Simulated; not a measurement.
System: tetragonally strained zincblende GaP, space group I-4m2, 2 atoms in the primitive cell, relaxed with r2SCAN; a = 3.854 Å, c = 5.256 Å (tetragonal axes). Starting point: PBE, built-in PAW set, no spin polarisation, no spin-orbit coupling, 4×4×4 k mesh, 420 eV cutoff, fixed occupations. Many-body step: G0W0 with empty bands 162, screening cutoff 150 eV and frequency treatment contour deformation.

In PBE the smallest gap over these k points is 1.25 eV, with direct gaps of 1.98 eV at Γ, 2.76 eV at N and 4.38 eV at Z.

Question: What does G0W0 give?

Answer: Over the k points that were corrected, the smallest gap goes from 1.25 eV in PBE (Γ to Z) to 1.73 eV in G0W0 (Γ to Z), a change of +0.48 eV (+39 %). Counted from the valence top, the lowest empty level moves by +0.86 eV at Γ, +0.75 eV at N and +0.48 eV at Z; over the 7 points that were corrected the shifts run from +0.48 to +0.86 eV: a spread of 0.38 eV on a mean of 0.66 eV, so one scissor shift doesn't describe this level. Only two empty levels a point were corrected, so a higher one could drop under them. The top filled level also moves against the valence top, by −0.11 eV at Z. Down to 3.1 eV under the top, the filled levels drop by about 0.04 eV more for each eV of depth, so the valence band is stretched by about 4 %.

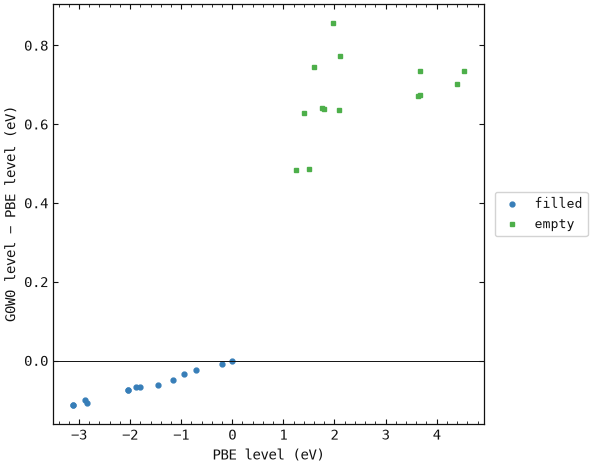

Change of each level from PBE to G0W0 against its PBE energy, both sets counted from their own valence top.

| k point | PBE direct gap (eV) | G0W0 direct gap (eV) |
| --- | --- | --- |
| Γ | 1.98 | 2.84 |
| N | 2.76 | 3.56 |
| Z | 4.38 | 4.97 |

The k mesh is coarse (spacing up to 0.51 Å⁻¹), so the values aren't converged. The filled d shell of Ga makes such GW gaps lie low. Bands, cutoffs and mesh are finite, so these values aren't at the basis limit.

The run behind this (2 atoms in its input) needed 5.5 s on 4 threads of AMD EPYC 9R45 (Zen 5), with a peak memory of 0.63 GiB. Launch command: `dft run input.yaml --threads 4 --pin off --max-ram 4608MiB --backend cpu --events-out ev --progress --plain --runs-dir out`. The host was shared with other jobs. The program was a development build.
